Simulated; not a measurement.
ZnCl2: band-structure calculation

- system: ZnCl2 (R-3m, 3 atoms in the cell)
- method: DFT, r2SCAN, plane waves, PAW, no spin polarisation

The structure derives from an entry of the Crystallography Open Database. The geometry comes from this level: r2scan-rvv10 (a point of a series of strains). It belongs to a series of runs on one base structure; here: biaxial_xy strain -0.9%.

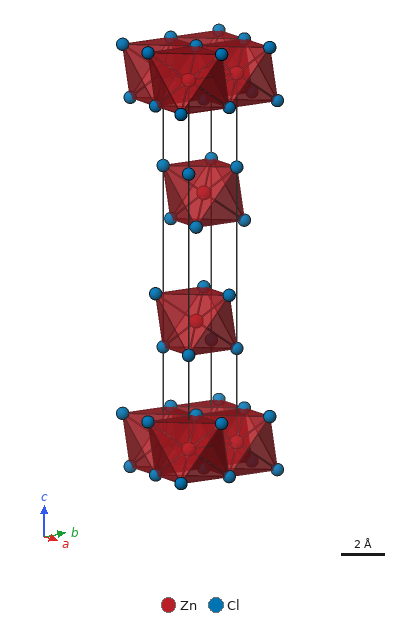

*The structure as given in the input (polyhedral view of the cell 3 times as large as that of the calculation, set on its symmetry axes, seen slightly off an axis; polyhedra are completed across the faces of the cell). An atom can appear more than once, as a periodic image.*

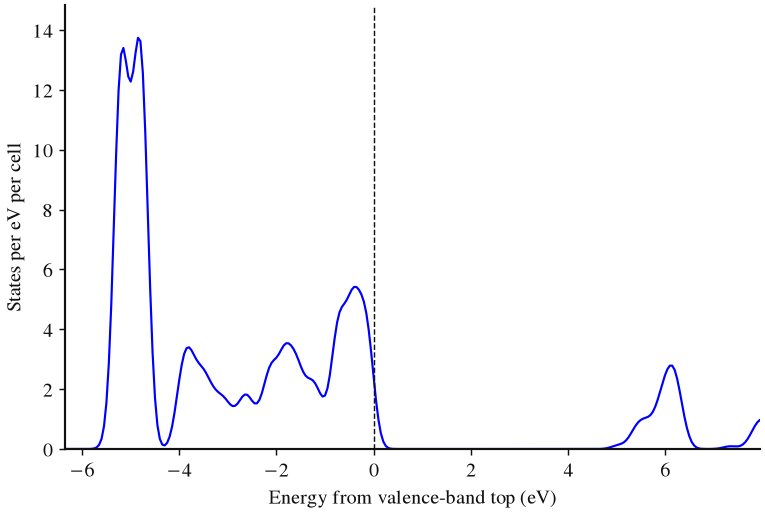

*Density of states (the curve is built from the levels of the k mesh with Gaussians 0.3 eV wide, which also blur the band edges), with energies from the valence-band top.*

There is a gap of 4.96 eV on the k-point mesh. Small ripples come from the finite k-point mesh.

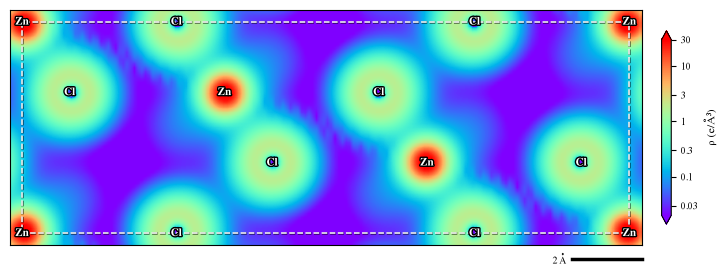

*Valence charge density (pseudo) on the (110) plane of the conventional cell.*

The section cuts through Zn and Cl sites. Zn–Cl (2.44 Å): ρ at the midpoint is about 0.39 e/Å³, with its minimum of 0.34 e/Å³ about 1.1 Å from Zn. Away from the nuclei the density in this plane falls to 0.006 e/Å³ at its lowest. Core electrons are frozen (PAW), so the fields are smoothed inside the atomic spheres.

The input and output of the run follow.

**Input file**
```yaml
crystal:
  lattice:
    - [1.7510103065, 1.0109462718, 5.8091232317]
    - [-1.7510103065, 1.0109462718, 5.8091232317]
    - [0.0, -2.0218925436, 5.8091232317]
  atoms:
    - { symbol: Zn, position: [0.0, 0.0, 0.0] }
    - { symbol: Cl, position: [0.2544726668, 0.2544726668, 0.2544726668] }
    - { symbol: Cl, position: [0.7455273332, 0.7455273332, 0.7455273332] }
kpoints:
  mp_grid: { grid: [8, 8, 8] }
  band_path:
    path:
      - [0.0, 0.0, 0.0]
      - [0.5, 0.5, 0.5]
      - [0.812766297, 0.187233703, 0.5]
      - [0.5, -0.187233703, 0.187233703]
      - [0.5, 0.0, 0.0]
      - [0.3436168515, -0.3436168515, 0.0]
      - [0.6563831485, 0.0, 0.3436168515]
      - [0.5, 0.0, 0.5]
      - [0.369792, 0.46875, 0.46875]
    npoints: 1
hamiltonian:
  xc: r2scan
scf:
  occupations: { method: fixed }
  n_extra_bands: 4
output:
  forces: true
  stress: true
  eigenvalues: true
  write_density: true
  write_potential: true
  elf: true
  volumetric_format: npy
```

Launch command:
```bash
dft run input.yaml --threads 4 --pin off --max-ram 4608MiB --backend cpu --events-out ev --progress --plain --runs-dir out
```

**What the program printed**
```
basis.fft_grid_basis auto: the FFT boxes are laid along the combinations [[1, -1, 0], [0, 1, 0], [0, -1, 1]] of the cell's own vectors, 3.502, 6.151 and 3.502 Å long. The dense box has 27×45×27 points. Along the cell's own vectors, as sized, it would have 45×45×45, 2.78 times as many. Of the 12 symmetry operations that the crystal satisfies within crystal.symmetry.tolerance (time reversal apart; of a slab, those that keep its plane) the dense box along the cell's own vectors carries 12, and the one as laid loses 8 of those. basis.fft_grid_basis: typed keeps the cell's own vectors: state it where this run's energies or levels are differenced outside the engine with another run's, or held beside a run that keeps those vectors. Those combinations have planes normal to reciprocal vector 3, as the cell's own vectors have. Each planar average written beside output.write_density, output.write_potential has a row for each plane of the box: 27. The volumetric files lie along those combinations, not along the cell's own vectors: a cube or XSF file states them, and fields.json those of NumPy files.
scf.n_extra_bands = 4 over 13 filled bands (N_el = 26.0): the run solves 17 bands
Engine: dft, aarch64-unknown-linux-gnu
Pseudopotentials: kind: paw
Pseudopotential: Zn, paw, valence charge 12, recommended cutoff 500 eV (meta_gga), Zn.paw
Pseudopotential: Cl, paw, valence charge 7, recommended cutoff 500 eV (meta_gga), Cl.paw
Functional definition: r2SCAN
  parameter k0 = 0.174
  parameter k1 = 0.065
  parameter a1 = 4.9479
  exchange = r2scan_x(k0 = k0, k1 = k1, a1 = a1)
  correlation = r2scan_c
Crystal: 3 atoms, lattice volume = 61.699 Å³
Basis set: ecut = 500 eV, 1545 PW (Γ), FFT grids on a1−a2, a2, −a2+a3, exchange–correlation on 108×180×108 points (64 copies of the dense FFT grid, shifted against one another)
Bands: 17, of which v1, the nominal top of the filled ones, is band 13 counted from 1 (12 counted from 0)
Symmetry: 12 space group operations
Space group: R-3m (ITA 166), of the structure as read, at distance tolerance 4.0e-5 Å
k-points: 65 of 512
Non-local potential: Zn, projectors of the file, l = 0: 2, l = 1: 2, l = 2: 3, l = 3: 1
Non-local potential: Cl, projectors of the file, l = 0: 2, l = 1: 2, l = 2: 2
PAW form: soft (Blöchl's): semilocal exchange-correlation on the pseudo side does not see the compensation charge
PAW frozen core: Zn, regenerated for the run's functional (the file was generated under x = pbe(κ = 0.804, μ = 0.2195149727645171), c = pbe(β = 0.06672455060314922))
PAW frozen core: Cl, regenerated for the run's functional (the file was generated under x = pbe(κ = 0.804, μ = 0.2195149727645171), c = pbe(β = 0.06672455060314922))
PAW one-centre angular grid: Zn, 590 points (default); XC on 261 of its mesh's 2673 points in the sphere
PAW one-centre angular grid: Cl, 302 points (default); XC on 160 Gauss nodes
Initial density: superposition of atomic densities (neutral atoms: chi_scale 0, normalization atom), corrected by the library's trained network
Initial wavefunctions: pseudopotential atomic-orbital guess
Functional: x = r2scan, c = r2scan; τ floored in thin density (d = 2e-4 eV/Å³)
SCF iter   1: F=—  HF=-5496.718214 eV  |F-HF|=—  |Δ(HF+E_count)|=         —  Δρ=1.17e-2  dr2=3.88e-2  dr2_τ=1.01e-2  ethr=1.77e-3  ⟨swp⟩=4.9  Hψ=5272  notcnv=0  defer=98
preconditioner: auto → none  [insulator: Δε(μ)=4.938 eV  Ē_g=13.630 eV  n_scr=16 (ndim 8)  ℏωp=24.1 eV  f_vac=0.066  ε∞_Penn≈4.1]
SCF iter   2: F=—  HF=-5496.723994 eV  |F-HF|=—  |Δ(HF+E_count)|=   5.78e-3  Δρ=2.72e-3  dr2=4.34e-3  dr2_τ=2.53e-4  ethr=1.49e-4  ⟨swp⟩=2.0  Hψ=2470  notcnv=0  defer=130
SCF iter   3: F=—  HF=-5496.722069 eV  |F-HF|=—  |Δ(HF+E_count)|=   1.92e-3  Δρ=2.57e-3  dr2=1.75e-3  dr2_τ=2.27e-5  ethr=1.67e-5  ⟨swp⟩=2.0  Hψ=1950  notcnv=0  defer=130
SCF iter   4: F=—  HF=-5496.722229 eV  |F-HF|=—  |Δ(HF+E_count)|=   1.60e-4  Δρ=8.49e-4  dr2=6.73e-4  dr2_τ=1.83e-5  ethr=6.73e-6  ⟨swp⟩=2.5  Hψ=1804  notcnv=0  defer=130
SCF iter   5: F=—  HF=-5496.722086 eV  |F-HF|=—  |Δ(HF+E_count)|=   1.43e-4  Δρ=1.42e-4  dr2=1.02e-5  dr2_τ=2.89e-7  ethr=2.59e-6  ⟨swp⟩=2.0  Hψ=1565  notcnv=0  defer=130
SCF iter   6: F=—  HF=-5496.722086 eV  |F-HF|=—  |Δ(HF+E_count)|=   4.47e-7  Δρ=3.99e-5  dr2=8.93e-7  dr2_τ=1.23e-7  ethr=3.93e-8  ⟨swp⟩=2.0  Hψ=1524  notcnv=0  defer=6
SCF iter   7: F=-5496.722086 eV  HF=-5496.722086 eV  |F-HF|=1.74e-8  |Δ(HF+E_count)|=   1.21e-7  Δρ=1.01e-5  dr2=5.70e-8  dr2_τ=1.69e-9  ethr=3.85e-10  ⟨swp⟩=8.8  Hψ=9002  notcnv=0
SCF 1 converged in 7 iterations: F = -5496.722086 eV  dr2 = 5.70e-8
  greatest PAW one-centre occupation: 0.990 electrons in one spin orbital (limit 2), on the Zn atom at site 0 (counted from 0), in its partial waves of l = 2
NSCF: frozen V_eff on 9 k-points
SCF converged after 7 iterations
Free energy (F): -5496.722086 eV
Harris-Foulkes:  -5496.722086 eV  (|F-HF|=1.74e-8)
Internal energy: -5496.722086 eV  (E = F + TS)
E sigma→0 (E₀):  -5496.722086 eV
Fermi energy:    3.167439 eV
--- Per-component energies (eV) ---
  E_band       = -45.455885
  E_kinetic    = 452.746153
  E_local      = -2707.326712  (includes V_loc(G=0)·N_el)
  E_nonlocal   = 680.550398
  E_hartree    = 1121.663762
  E_xc         = -331.129838
  E_vxc        = -321.002763  (∫ρ·V_xc dr)
  E_paw        = -3188.546602  (= ΣΔE_a)
  E_vpaw       = -410.239775  (= ΣTr[D̂ρ^β])
  E_aug_tail   = 0.000027  (compensation charges beyond the density's cutoff)
  E_vtau       = 16.490774  (kinetic-family band-sum trace: ∫τ·v_τ [+ j·A + Jᵃ·Aᵃ] dr)
  E_ewald      = -1524.223841
  E_core_change = -0.455432  (= ΣΔE_core)
  E_smearing   = -0.000000  (= −TS)
  E_closure    = 0.000000  (closes the sum)
  Σ components = -5496.722086   (vs F -5496.722086, Δ=0.00e0)
--- Forces (eV/Å), atoms counted from 1 ---
  atom   1  Zn     0.00000000     0.00000000     0.00000000
  atom   2  Cl     0.00000000     0.00000000     0.01827041
  atom   3  Cl     0.00000000    -0.00000000    -0.01827041
  max |Σ_I F_I| component: 3.47e-18 eV/Å
--- Stress (GPa, compression-positive) ---
        2.143409       0.000000       0.000000
        0.000000       2.143409       0.000000
        0.000000       0.000000       1.115137
  P = ⅓ Tr σ = 1.8007 GPa (18.007 kbar)
--- Band table (eV; the first three rows and the last of 65) ---
  k-point 0: bands = ["-11.9712", "-10.9203", "-2.1801", "-2.0930", "-2.0930", "-1.5926", "-1.5926", "-0.4318", "2.6861", "2.6861", "2.8337", "3.0813", "3.0813", "8.2585", "10.4271", "13.0538", "13.0538"]
  k-point 1: bands = ["-11.8548", "-10.8820", "-2.1087", "-2.0667", "-2.0589", "-1.6180", "-1.6003", "-0.4137", "2.0058", "2.4830", "2.5749", "2.8662", "3.0595", "8.8503", "11.0767", "12.3372", "13.3894"]
  k-point 2: bands = ["-11.5447", "-10.7974", "-2.0724", "-2.0202", "-1.8290", "-1.7208", "-1.5918", "-0.4085", "0.8913", "1.6178", "2.0461", "2.7829", "2.9790", "9.3787", "11.4497", "12.9728", "13.9973"]
  k-point 64: bands = ["-11.8139", "-11.1354", "-2.0891", "-2.0891", "-1.9757", "-1.5924", "-1.5924", "0.2176", "1.5100", "2.5933", "2.5933", "3.1637", "3.1637", "9.3257", "10.5894", "13.2731", "13.2731"]
```

**File bands.tsv**
```
# k_distance	band_0	band_1	band_2	band_3	band_4	band_5	band_6	band_7	band_8	band_9	band_10	band_11	band_12	band_13	band_14	band_15	band_16
# fermi_ev = 3.167439
# lock_threshold_ev = 1e-6
# [0, 0, 0] at k_distance = 0.000000
# [0.5, 0.5, 0.5] at k_distance = 0.540803
# [0.812766297, 0.187233703, 0.5] at k_distance = 1.663109
# [0.5, -0.187233703, 0.187233703] at k_distance = 2.045634
# [0.5, 0, 0] at k_distance = 2.717489
# [0.3436168515, -0.3436168515, 0] at k_distance = 3.360602
# [0.6563831485, 0, 0.3436168515] at k_distance = 3.726758
# [0.5, 0, 0.5] at k_distance = 4.287911
# [0.369792, 0.46875, 0.46875] at k_distance = 5.445353
# levels_relative_to = fermi_ev
# free_energy_ev = -5496.722086
# largest_residual_norms_ev = 5.680e-4 4.706e-4 1.787e-3 1.131e-3 1.544e-3 8.025e-4 8.948e-4 1.815e-3 1.179e-3 1.919e-3 1.469e-3 1.496e-3 2.309e-3 1.922e-3 6.465e-4 1.518e-3 1.809e-3
0.000000	-15.138627	-14.087721	-5.347548	-5.260431	-5.260431	-4.760049	-4.760049	-3.599222	-0.481347	-0.481347	-0.333757	-0.086139	-0.086139	5.091093	7.259687	9.886327	9.886327
0.540803	-14.981370	-14.302888	-5.256493	-5.256493	-5.143153	-4.759882	-4.759882	-2.949789	-1.657461	-0.574139	-0.574139	-0.003781	-0.003781	6.158217	7.421931	10.105698	10.105698
1.663109	-13.961002	-13.930048	-5.141512	-5.109618	-4.881954	-4.850817	-4.801727	-4.071971	-2.991745	-2.646511	-2.258270	-0.621471	-0.547818	6.070790	8.786408	9.758258	11.030941
2.045634	-13.961002	-13.930048	-5.141512	-5.109618	-4.881954	-4.850817	-4.801727	-4.071971	-2.991745	-2.646511	-2.258270	-0.621471	-0.547818	6.070790	8.786408	9.758258	11.030941
2.717489	-14.061806	-13.992509	-5.381854	-5.180471	-5.024140	-4.655381	-4.652547	-3.774691	-3.523585	-1.947196	-1.696157	-0.790843	-0.310774	5.635914	8.286607	10.006876	10.190009
3.360602	-13.955559	-13.928427	-5.126465	-5.121823	-4.875761	-4.839261	-4.811163	-4.067570	-2.872962	-2.777192	-2.304539	-0.621520	-0.563179	6.093377	8.967969	9.694731	11.126233
3.726758	-13.955559	-13.928427	-5.126465	-5.121823	-4.875761	-4.839261	-4.811163	-4.067570	-2.872962	-2.777192	-2.304539	-0.621520	-0.563179	6.093377	8.967969	9.694731	11.126233
4.287911	-14.118694	-13.927019	-5.469624	-5.171126	-4.940497	-4.659295	-4.655285	-3.944230	-3.792392	-1.840617	-1.649711	-0.108598	-0.107415	4.963607	7.646801	9.052467	10.379620
5.445353	-14.920737	-14.257489	-5.268016	-5.239263	-5.111645	-4.776076	-4.765363	-3.066300	-1.549735	-0.853925	-0.716250	-0.279622	0.001902	6.293050	7.854504	9.766753	10.295068
```

**File rho_z.tsv**
```
# z_ang	rho[e/angstrom^3]
# format = dft-planar-average/11
# lattice	1.751010306	1.010946272	5.809123232
# lattice	-1.751010306	1.010946272	5.809123232
# lattice	0.000000000	-2.021892544	5.809123232
# sites	3
# site	30	0.000000000	0.000000000	0.000000000
# site	17	0.000000000	0.000000000	4.434789242
# site	17	0.000000000	0.000000000	12.992580453
0.000000	9.778012e-1
0.227812	9.021036e-1
0.455625	7.284961e-1
0.683437	5.556342e-1
0.911249	4.357616e-1
1.139061	3.648515e-1
1.366874	3.229098e-1
1.594686	2.978694e-1
1.822498	2.848545e-1
2.050311	2.788443e-1
2.278123	2.730860e-1
2.505935	2.632202e-1
2.733747	2.507015e-1
2.961560	2.416694e-1
3.189372	2.416694e-1
3.417184	2.507015e-1
3.644997	2.632202e-1
3.872809	2.730860e-1
4.100621	2.788443e-1
4.328433	2.848545e-1
4.556246	2.978694e-1
4.784058	3.229098e-1
5.011870	3.648515e-1
5.239683	4.357616e-1
5.467495	5.556342e-1
5.695307	7.284961e-1
5.923120	9.021036e-1
```

**File v_z.tsv**
```
# z_ang	v_es[eV]	v_tot[eV]
# format = dft-planar-average/11
# xc	r2scan
# density_cutoff_ev	2000
# datasets	Zn=:simpson_from_first_knot:soft:shift=0	Cl=:simpson_from_first_knot:soft:shift=0
# lattice	1.751010306	1.010946272	5.809123232
# lattice	-1.751010306	1.010946272	5.809123232
# lattice	0.000000000	-2.021892544	5.809123232
# sites	3
# site	30	0.000000000	0.000000000	0.000000000
# site	17	0.000000000	0.000000000	4.434789242
# site	17	0.000000000	0.000000000	12.992580453
0.000000	1.772292e0	-9.453914e0
0.227812	1.654629e0	-9.515113e0
0.455625	1.412303e0	-9.609510e0
0.683437	1.242787e0	-9.524192e0
0.911249	1.250766e0	-9.155145e0
1.139061	1.469702e0	-8.554798e0
1.366874	1.909544e0	-7.776959e0
1.594686	2.545527e0	-6.907151e0
1.822498	3.291547e0	-6.028538e0
2.050311	4.038509e0	-5.152841e0
2.278123	4.765532e0	-4.295553e0
2.505935	5.508879e0	-3.457700e0
2.733747	6.192986e0	-2.699288e0
2.961560	6.618504e0	-2.228858e0
3.189372	6.618504e0	-2.228858e0
3.417184	6.192986e0	-2.699288e0
3.644997	5.508879e0	-3.457700e0
3.872809	4.765532e0	-4.295553e0
4.100621	4.038509e0	-5.152841e0
4.328433	3.291547e0	-6.028538e0
4.556246	2.545527e0	-6.907151e0
4.784058	1.909544e0	-7.776959e0
5.011870	1.469702e0	-8.554798e0
5.239683	1.250766e0	-9.155145e0
5.467495	1.242787e0	-9.524192e0
5.695307	1.412303e0	-9.609510e0
5.923120	1.654629e0	-9.515113e0
```

**Summary**

| quantity | value |
| --- | --- |
| outcome | converged |
| space group (tolerance 0.01 Å) | R-3m (166) |
| electrons treated | 26 |
| free energy | −5496.7221 eV |
| Fermi energy | 3.167 eV |
| gap on the k-point mesh | 4.96 eV |
| pressure | 1.80 GPa |
| largest force (length of the vector) | 0.018 eV/Å |
| hardware | 4 threads of Arm Neoverse V1, 24 GiB of memory available, shared host |
| wall time | 4 s (CPU time 15 s) |
| peak memory | 0.53 GiB |
